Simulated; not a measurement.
System: Nb, space group Im-3m (No. 229).

Starting cell:
```
Nb
1.0
    -1.63622    1.63622    1.63622
     1.63622   -1.63622    1.63622
     1.63622    1.63622   -1.63622
Nb
1
Direct
  0.00000 0.00000 0.00000
```

Method: third-order Birch-Murnaghan fit to density functional energies at scaled volumes of the given relaxed cell, shape and atoms relaxed at each volume (as far as symmetry leaves them free); energies count from the fitted minimum; plane waves with PAW datasets, Γ-centred k mesh. Level: PBEsol, no spin polarisation.

wave cutoff 420 eV; k mesh 18×18×18; occupations Gaussian; smearing width 0.1 eV.

Describe the result: the energy above the minimum against volume. The volume takes the values 15.419, 15.945, 16.471, 16.996, 17.522, 18.048, 18.573, 19.274 Å³/atom.

A third-order Birch–Murnaghan fit gives V0 = 17.52 Å³/atom, B0 = 179 GPa and B′ = 3.5. The energy above the minimum is 169.6 meV/atom at volume 15.419 Å³/atom and 85.4 meV/atom at 19.274 Å³/atom; the lowest computed point is at volume 17.522 Å³/atom (−0.1 meV/atom), in a single well. The solid is metallic at every point.

```json
{"volume (Å³/atom)": "15.419", "energy above the minimum (meV/atom)": "169.6"}
{"volume (Å³/atom)": "15.945", "energy above the minimum (meV/atom)": "90.8"}
{"volume (Å³/atom)": "16.471", "energy above the minimum (meV/atom)": "38.4"}
{"volume (Å³/atom)": "16.996", "energy above the minimum (meV/atom)": "9.0"}
{"volume (Å³/atom)": "17.522", "energy above the minimum (meV/atom)": "-0.1"}
{"volume (Å³/atom)": "18.048", "energy above the minimum (meV/atom)": "8.6"}
{"volume (Å³/atom)": "18.573", "energy above the minimum (meV/atom)": "32.7"}
{"volume (Å³/atom)": "19.274", "energy above the minimum (meV/atom)": "85.4"}
```

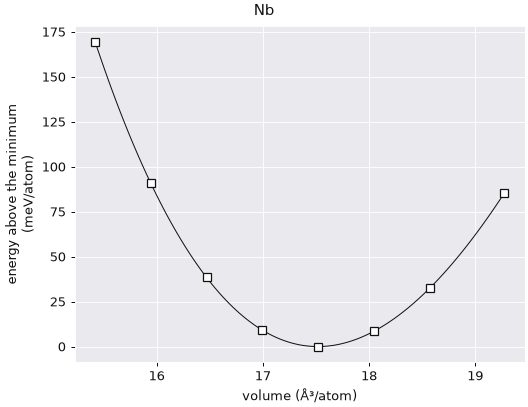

Wall time of the runs, where recorded: PBEsol single point (7 runs), 2 to 6.2 s each; PBEsol cell relaxation, 19 s. They ran on one thread of AMD EPYC (Zen 3) or Arm Neoverse V1. Launch command: `dft run input.yaml --threads 1 --pin off --max-ram 2560MiB --backend cpu --events-out ev --progress --plain --runs-dir out`. The times give a sense of scale, and aren't a controlled comparison. The hosts were shared, and the program was a development build.
